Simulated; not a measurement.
Input structure:

```yaml
crystal:
  lattice:
    - [3.64342, 0.00000, 0.00000]
    - [0.00000, 3.64342, 0.00000]
    - [0.00000, 0.00000, 5.24513]
  atoms:
    - { symbol: Zr, position: [0.00000, 0.00000, 0.00000] }
    - { symbol: Zr, position: [0.50000, 0.50000, 0.50000] }
    - { symbol: O, position: [0.00000, 0.50000, 0.20300] }
    - { symbol: O, position: [0.00000, 0.50000, 0.70300] }
    - { symbol: O, position: [0.50000, 0.00000, 0.29700] }
    - { symbol: O, position: [0.50000, 0.00000, 0.79700] }
```

Q: What crystal do these data define?

A: Chemical formula ZrO₂. Space group P4_2/nmc (No. 137), lattice primitive tetragonal. Content of the cell: 2 Zr, 4 O (Z = 2). Each Zr atom is coordinated by eight O in a distorted cubic arrangement at 2.11 to 2.40 Å. The O atoms are each bonded to four Zr in a distorted tetrahedral arrangement at 2.11 to 2.40 Å. Some metal-metal contacts may not be counted. The bonds build a three-dimensional framework.

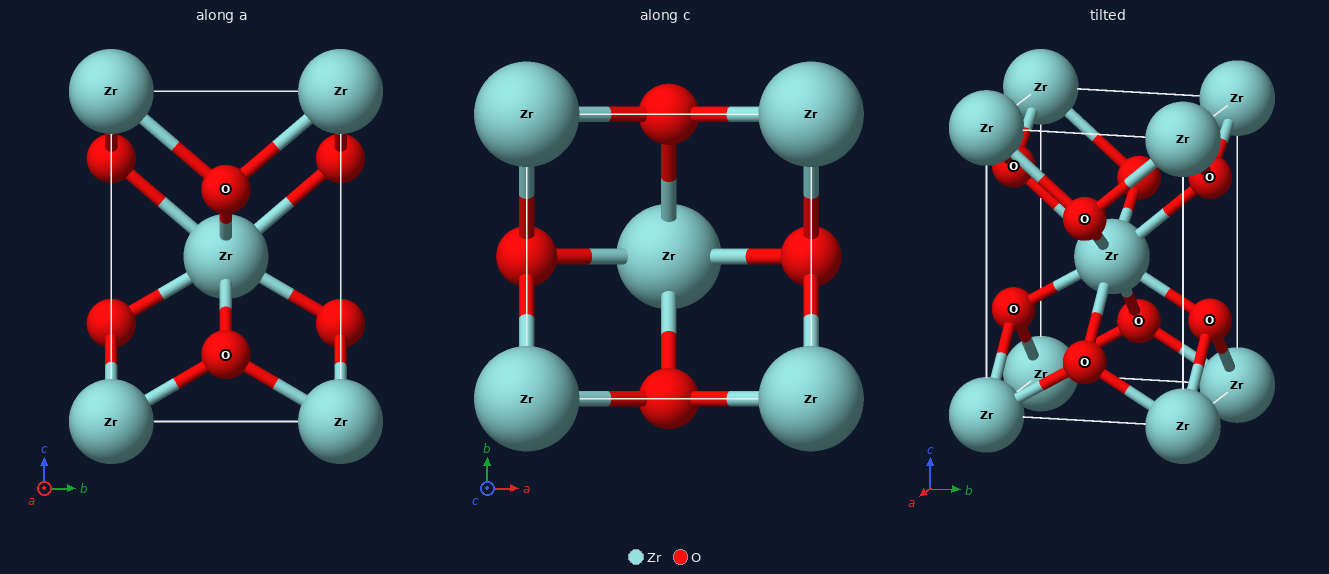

The crystal in a ball-and-stick representation, seen along the a axis, along the c axis and slightly off an axis. The parallelepiped is the conventional unit cell.

Source of the structure: a structure as deposited in the Crystallography Open Database. The cell was then strained or its atoms displaced on purpose. It was run through an electronic-structure code as a DFT input.

At this level of theory the cell isn't at rest (stretched, at -11 GPa), so its distances can differ from those at equilibrium, the more so the softer the solid.

The run behind this (6 atoms in its input) needed 6 s of wall time on 2 threads of Intel Xeon Platinum 8488C (Sapphire Rapids), with a peak memory of 0.64 GiB. Command: `dft run input.yaml --threads 2 --pin off --max-ram 8192MiB --backend cpu --events-out ev --progress --plain --runs-dir out`. The host was shared, so the time is rough. The program was a development build.
